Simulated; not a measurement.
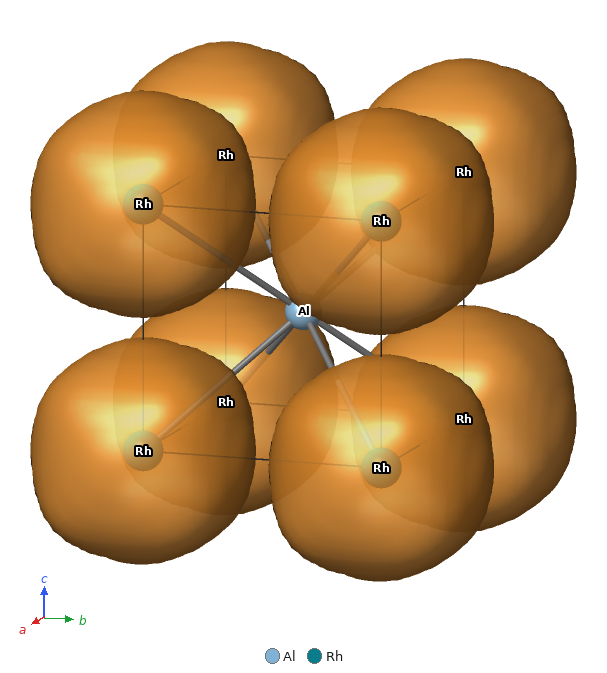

Figure. AlRh. Isosurface of the valence pseudo-density at 0.3 e/Å³ (orange), seen slightly off an axis. Sticks mark near contacts.

Space group Pm-3m; computed without spin polarisation.

The calculation used DFT r2SCAN, scalar-relativistic, plane waves, PAW.

Core electrons are frozen (PAW), and the valence fields are smoothed inside the atomic spheres.

Question: Which contacts does the surface bridge?

Answer: At this value the density breaks into separate islands; it holds about 80 % of the electrons treated as valence (semicore included). It bridges none of the near contacts. It is pinched off along the sampled Al–Rh (2.58 Å) contacts. On the grid the lowest density along these lines, outside the cores, is 0.25 e/Å³ (Al–Rh, 2.58 Å).

The r2SCAN cell relaxation behind this (2 atoms in its input) took 17 s of wall time on one thread of Arm Neoverse V2, with a peak memory of 0.41 GiB. The host was shared with other jobs. The program was a development build.
